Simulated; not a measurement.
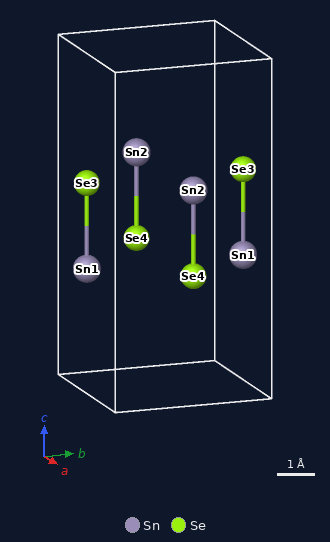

**Figure 1.** The structure as given in the input (ball-and-stick view of the cell of the calculation, with the vacuum cut short, seen slightly off an axis; atoms are numbered from 1 in the order of the input).

**SnSe: a failed or faulty run and its cure**

System: SnSe (P4/nmm, 4 atoms in the cell).
Method of run 1: DFT, r2SCAN, plane waves, PAW, no spin polarisation.

The structure derives from a Materials Project entry. Some settings of this run were made unusual or wrong on purpose. Text and figures count atoms from 1; the logs count them from 0 in places.

The input, run 1:
```yaml
crystal:
  lattice:
    - [4.5246896862, 0.0, 0.0]
    - [0.0, 4.5246896862, 0.0]
    - [0.0, 0.0, 9.8613795535]
  atoms:
    - { symbol: Sn, position: [0.5, 0.0, 0.3713940265] }
    - { symbol: Sn, position: [0.0, 0.5, 0.6286059735] }
    - { symbol: Se, position: [0.5, 0.0, 0.6150878825] }
    - { symbol: Se, position: [0.0, 0.5, 0.3849121175] }
basis:
  ecutwfc: 500
kpoints:
  mp_grid: { grid: [1, 1, 1] }
hamiltonian:
  xc: r2scan
scf:
  occupations: { method: gaussian, width: 0.05 }
  max_iter: 60
output:
  forces: true
  eigenvalues: true
  stress: true
```

Launched with:
```bash
dft run input.yaml --threads 1 --pin off --max-ram 2560MiB --backend cpu --events-out ev --progress --plain --runs-dir out
```

Hardware: 1 thread of Intel Xeon (Sapphire Rapids), 32 GiB of memory available, shared host.

Output, shortened to warnings, some set-up lines, iterations and results (run 1):
```
Basis set: ecut = 500 eV, 5135 PW (Γ), exchange–correlation on 144×144×288 points (64 copies of the dense FFT grid, shifted against one another)
Symmetry: 16 space group operations
k-points: 1
Initial density: superposition of atomic densities (neutral atoms: chi_scale 0, normalization atom), corrected by the library's trained network
[...]
SCF iter   1: F=—  HF=-23033.266972 eV  |F-HF|=—  |Δ(HF+E_count)|=         —  Δρ=1.19e-2  dr2=5.68e-1  dr2_τ=2.70e-2  ethr=1.77e-3  ⟨swp⟩=7.0  Hψ=148  notcnv=0
SCF iter   2: F=—  HF=-23033.177324 eV  |F-HF|=—  |Δ(HF+E_count)|=   8.96e-2  Δρ=4.28e-3  dr2=5.18e-2  dr2_τ=3.56e-3  ethr=9.47e-4  ⟨swp⟩=3.0  Hψ=59  notcnv=0  defer=1
SCF iter   3: F=—  HF=-23033.193060 eV  |F-HF|=—  |Δ(HF+E_count)|=   1.57e-2  Δρ=2.10e-3  dr2=1.26e-2  dr2_τ=1.99e-4  ethr=8.64e-5  ⟨swp⟩=4.0  Hψ=71  notcnv=0
SCF iter   4: F=—  HF=-23033.200702 eV  |F-HF|=—  |Δ(HF+E_count)|=   7.64e-3  Δρ=5.77e-4  dr2=1.19e-3  dr2_τ=3.43e-5  ethr=2.09e-5  ⟨swp⟩=2.0  Hψ=50  notcnv=0
SCF iter   5: F=—  HF=-23033.201097 eV  |F-HF|=—  |Δ(HF+E_count)|=   3.96e-4  Δρ=1.12e-4  dr2=3.66e-5  dr2_τ=1.81e-6  ethr=1.98e-6  ⟨swp⟩=3.0  Hψ=77  notcnv=0
SCF iter   6: F=—  HF=-23033.201087 eV  |F-HF|=—  |Δ(HF+E_count)|=   9.71e-6  Δρ=4.25e-5  dr2=3.29e-6  dr2_τ=9.38e-8  ethr=6.10e-8  ⟨swp⟩=2.0  Hψ=55  notcnv=0
SCF iter   7: F=-23033.201101 eV  HF=-23033.201100 eV  |F-HF|=6.59e-7  |Δ(HF+E_count)|=   1.25e-5  Δρ=5.92e-6  dr2=9.26e-8  dr2_τ=2.55e-9  ethr=1.67e-10  ⟨swp⟩=7.0  Hψ=177  …
SCF 1 converged in 7 iterations: F = -23033.201101 eV  dr2 = 9.26e-8
SCF converged after 7 iterations
Free energy (F): -23033.201101 eV
Harris-Foulkes:  -23033.201100 eV  (|F-HF|=6.59e-7)
Internal energy: -23033.201101 eV  (E = F + TS)
E sigma→0 (E₀):  -23033.201101 eV
Fermi energy:    3.649840 eV
--- Per-component energies (eV) ---
  E_band       = -1353.161627
  E_kinetic    = 614.494850
  E_local      = -14583.963980  (includes V_loc(G=0)·N_el)
  E_nonlocal   = -1258.473522
  E_hartree    = 7288.670493
  E_xc         = -949.422569
  E_vxc        = -425.118863  (∫ρ·V_xc dr)
  E_paw        = -12161.109011  (= ΣΔE_a)
  E_vpaw       = -301.817527  (= ΣTr[D̂ρ^β])
  E_aug_tail   = -0.000425  (compensation charges beyond the density's cutoff)
  E_vtau       = 24.380350  (kinetic-family band-sum trace: ∫τ·v_τ [+ j·A + Jᵃ·Aᵃ] dr)
  E_ewald      = -1981.338037
  E_core_change = -2.058901  (= ΣΔE_core)
  E_smearing   = -0.000000  (= −TS)
  E_closure    = -0.000000  (closes the sum)
  Σ components = -23033.201101   (vs F -23033.201101, Δ=0.00e0)
--- Forces (eV/Å), atoms counted from 1 ---
  atom   1  Sn    -0.00000000     0.00000000    -2.43911075
  atom   2  Sn    -0.00000000     0.00000000     2.43911075
  atom   3  Se     0.00000000     0.00000000     4.42529633
  atom   4  Se     0.00000000     0.00000000    -4.42529633
  max |Σ_I F_I| component: 1.86e-24 eV/Å
--- Stress (GPa, compression-positive) ---
        0.522553       0.000000       0.000000
        0.000000       0.522553       0.000000
        0.000000       0.000000      12.701875
  P = ⅓ Tr σ = 4.5823 GPa (45.823 kbar)
```

> What went wrong, and how is the input to be mended?

The input was spoiled on purpose: one k-point for a small cell (`kpoints.mp_grid.grid`). One point cannot sample the zone of a small cell. The program still converged; that alone doesn't make its numbers results for the intended system.

A run of the same system that converges differs from this input as follows (lines with − go, lines with + come):
```diff
-  mp_grid: { grid: [1, 1, 1] }
+  mp_grid: { grid: [8, 8, 4] }
-  max_iter: 60
```

Output, shortened to warnings, some set-up lines, iterations and results (run 2):
```
Basis set: ecut = 500 eV, 5135 PW (Γ), exchange–correlation on 144×144×288 points (64 copies of the dense FFT grid, shifted against one another)
Symmetry: 16 space group operations
k-points: 45 of 256
Initial density: superposition of atomic densities (neutral atoms: chi_scale 0, normalization atom), corrected by the library's trained network
[...]
SCF iter   1: F=—  HF=-23034.282706 eV  |F-HF|=—  |Δ(HF+E_count)|=         —  Δρ=3.93e-3  dr2=4.24e-2  dr2_τ=1.35e-2  ethr=1.77e-3  ⟨swp⟩=7.2  Hψ=6880  notcnv=0
SCF iter   2: F=—  HF=-23034.289697 eV  |F-HF|=—  |Δ(HF+E_count)|=   6.99e-3  Δρ=1.59e-3  dr2=4.99e-3  dr2_τ=2.86e-4  ethr=7.07e-5  ⟨swp⟩=2.7  Hψ=3134  notcnv=0  defer=75
SCF iter   3: F=—  HF=-23034.293155 eV  |F-HF|=—  |Δ(HF+E_count)|=   3.46e-3  Δρ=6.52e-4  dr2=8.73e-4  dr2_τ=1.44e-5  ethr=8.31e-6  ⟨swp⟩=2.1  Hψ=2080  notcnv=0  defer=30
SCF iter   4: F=—  HF=-23034.294657 eV  |F-HF|=—  |Δ(HF+E_count)|=   1.50e-3  Δρ=1.03e-4  dr2=3.37e-5  dr2_τ=4.32e-7  ethr=1.45e-6  ⟨swp⟩=2.7  Hψ=2674  notcnv=0  defer=30
SCF iter   5: F=—  HF=-23034.294856 eV  |F-HF|=—  |Δ(HF+E_count)|=   1.99e-4  Δρ=3.58e-5  dr2=5.69e-6  dr2_τ=9.27e-8  ethr=5.62e-8  ⟨swp⟩=2.2  Hψ=2968  notcnv=0  defer=30
SCF iter   6: F=—  HF=-23034.294884 eV  |F-HF|=—  |Δ(HF+E_count)|=   2.82e-5  Δρ=1.55e-5  dr2=1.22e-6  dr2_τ=3.78e-8  ethr=9.49e-9  ⟨swp⟩=3.2  Hψ=3271  notcnv=0  defer=30
SCF iter   7: F=-23034.294891 eV  HF=-23034.294891 eV  |F-HF|=3.68e-7  |Δ(HF+E_count)|=   6.68e-6  Δρ=4.65e-6  dr2=4.25e-8  dr2_τ=1.93e-9  ethr=1.67e-10  ⟨swp⟩=8.2  Hψ=8377  …
SCF 1 converged in 7 iterations: F = -23034.294891 eV  dr2 = 4.25e-8
SCF converged after 7 iterations
Free energy (F): -23034.294891 eV
Harris-Foulkes:  -23034.294891 eV  (|F-HF|=3.68e-7)
Internal energy: -23034.294891 eV  (E = F + TS)
E sigma→0 (E₀):  -23034.294891 eV
Fermi energy:    2.666916 eV
--- Per-component energies (eV) ---
  E_band       = -1367.340518
  E_kinetic    = 608.619999
  E_local      = -14567.775023  (includes V_loc(G=0)·N_el)
  E_nonlocal   = -1257.625980
  E_hartree    = 7274.963575
  E_xc         = -947.465970
  E_vxc        = -421.938636  (∫ρ·V_xc dr)
  E_paw        = -12161.614129  (= ΣΔE_a)
  E_vpaw       = -302.602575  (= ΣTr[D̂ρ^β])
  E_aug_tail   = -0.000426  (compensation charges beyond the density's cutoff)
  E_vtau       = 24.063240  (kinetic-family band-sum trace: ∫τ·v_τ [+ j·A + Jᵃ·Aᵃ] dr)
  E_ewald      = -1981.338037
  E_core_change = -2.058901  (= ΣΔE_core)
  E_smearing   = -0.000000  (= −TS)
  E_closure    = -0.000000  (closes the sum)
  Σ components = -23034.294891   (vs F -23034.294891, Δ=0.00e0)
--- Forces (eV/Å), atoms counted from 1 ---
  atom   1  Sn     0.00000000     0.00000000    -2.29953297
  atom   2  Sn     0.00000000     0.00000000     2.29953297
  atom   3  Se     0.00000000     0.00000000     2.48089977
  atom   4  Se     0.00000000     0.00000000    -2.48089977
  max |Σ_I F_I| component: 0.00e0 eV/Å
--- Stress (GPa, compression-positive) ---
       -2.014363       0.000000       0.000000
        0.000000      -2.014363       0.000000
        0.000000       0.000000       9.090097
  P = ⅓ Tr σ = 1.6871 GPa (16.871 kbar)
```

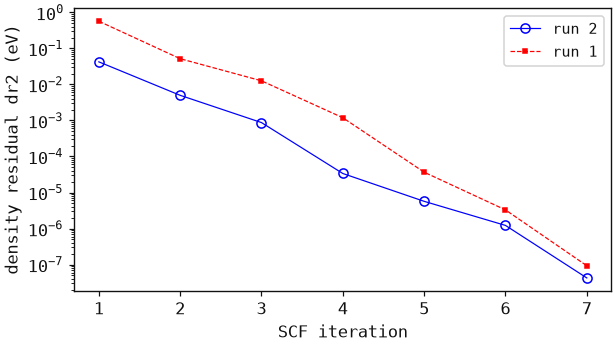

**Figure 2.** Convergence of the two runs: density residual dr2 against the SCF iteration. Run 2 takes 7 iterations in all, and run 1 takes 7.

The two runs side by side:

```csv
quantity,run 1,run 2
outcome,converged,converged
free energy per atom (eV),−5758.3003,−5758.5737
gap on the mesh (eV),3.46,1.71
pressure (GPa),4.58,1.69
largest force (eV/Å),4.425,2.481
SCF iterations,7,7
irreducible k-points,1,45
plane waves at Γ,5135,5135
wall time (shared host),4.1 s,26 s
```

The free energy of run 2 is 273.4 meV per atom lower, which comes mainly from the change of mesh; a solver setting shouldn't move a converged energy. The gap on the mesh goes from 3.46 to 1.71 eV. The pressure goes from 4.58 to 1.69 GPa. The largest force goes from 4.425 to 2.481 eV/Å. The number of SCF iterations is the same. The irreducible k-points go from 1 to 45. On the same kind of shared host run 2 took about 6.3 times as long.
